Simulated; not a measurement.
InSe (space group R3m, No. 160): a calculation's input that goes back to an entry of the Crystallography Open Database (an earlier step may have relaxed or displaced it).

```xyz
12
Lattice="4.0000 0.0000 0.0000 -2.0000 3.4641 0.0000 0.0000 0.0000 24.9500" Properties=species:S:1:pos:R:3 pbc="T T T"
In    0.0000    0.0000    0.0000
In    2.0000    1.1547    5.5173
Se    0.0000    2.3094    1.2766
Se    0.0000    0.0000    4.2415
In    2.0000    1.1547    8.3167
In    0.0000    2.3094   13.8339
Se    0.0000    0.0000    9.5933
Se    2.0000    1.1547   12.5582
In    0.0000    2.3094   16.6333
In    0.0000    0.0000   22.1506
Se    2.0000    1.1547   17.9099
Se    0.0000    2.3094   20.8748
```

Bonds are taken as In–In below 3.1 Å and In–Se below 3 Å; no other contact counts. Simplification: prune 0- and 1-connected atoms, fold 2-connected ones into links.

What net does this leave?

The result is a binodal (3,4)-connected, two-periodic (layers) net: Se is a 3-connected node; In is a 4-connected node, in the ratio 1:1. The layers lie parallel to (001).

```json
{"node": "Se", "links": "3", "point symbol": "6³", "coordination sequence": "3 9 16 21 27 33 39 45"}
{"node": "In", "links": "4", "point symbol": "6⁶", "coordination sequence": "4 9 15 21 27 33 39 45"}
```

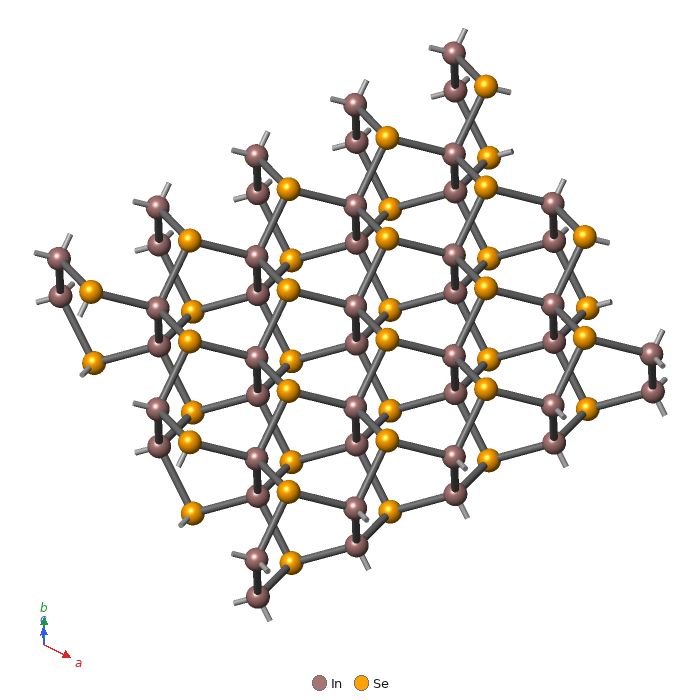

Nodes are coloured by element. One layer is drawn. Short stubs are edges that leave the cut-out.
